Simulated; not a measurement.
Convergence test: the k-point mesh is varied and all else is held.
The run: LiI (Fm-3m, 2 atoms in the cell), by the program, DFT, PBE, PAW with the program's default frozen-core files, scalar-relativistic; cutoff 420 eV, Fermi–Dirac smearing of 0.02 eV.
ΔE is the free energy less its value at the densest setting, 10×10×10.
Dashed lines or grey bands mark the tolerance: 1 meV/atom and 0.1 GPa.
Values: 2×2×2, 4×4×4, 5×5×5 and 10×10×10.

How do the results converge (to 1 meV/atom and 0.1 GPa)?

The free energy at the last setting but one, 5×5×5, is still more than 1 meV/atom from the densest setting's value, so the scan doesn't show it converged. It is off by 380 meV/atom at 2×2×2, 8.4 meV/atom at 4×4×4 and 1.6 meV/atom at 5×5×5 (always above it). The pressure is within 0.1 GPa of the densest setting's value from 5×5×5 on. It is off by 4.8 GPa at 2×2×2 and 0.18 GPa at 4×4×4 (always above it).

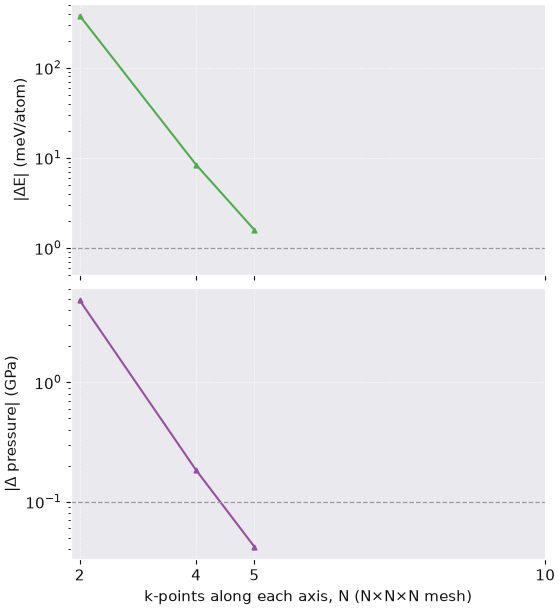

Time and hardware: 4 timed runs behind this (inputs of 2 atoms) took 1.3 to 2 s of wall time each, on one thread (processor not recorded). The program was a development build.
